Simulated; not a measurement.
Al (1 atom in the cell), run with an electronic-structure code.

```
crystal:
  lattice:
    - [0.0, 3.79415066, 3.79415066]
    - [3.79415066, 0.0, 3.79415066]
    - [3.79415066, 3.79415066, 0.0]
  atoms:
    - { symbol: Al, position: [0.0, 0.0, 0.0] }
basis:
  ecutwfc: 420
kpoints:
  mp_grid: { grid: [18, 18, 18] }
hamiltonian:
  xc: pbesol
scf:
  occupations: { method: gaussian, width: 0.1 }
  max_iter: 60
output:
  forces: true
  eigenvalues: true
  stress: true
```

Command:
```bash
dft run input.yaml --threads 4 --pin off --max-ram 9216MiB --backend cpu --events-out ev --progress --plain --runs-dir out
```

What does the convergence history look like?

Answer. Converged, in 6 iterations. The residual falls at every step. The input holds a fault (a lattice typed in bohr). The SCF closed all the same, which doesn't make the results meaningful for the real system.

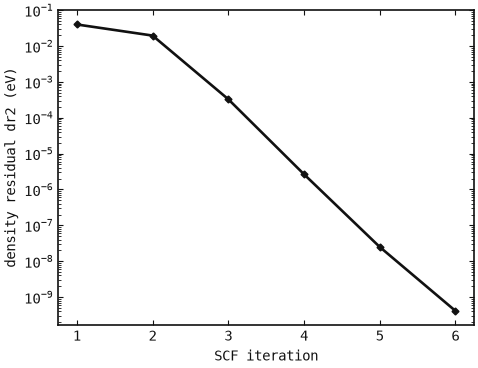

SCF iterations of a calculation: density residual dr2. The starting density is a sum of atomic densities corrected by a trained network.
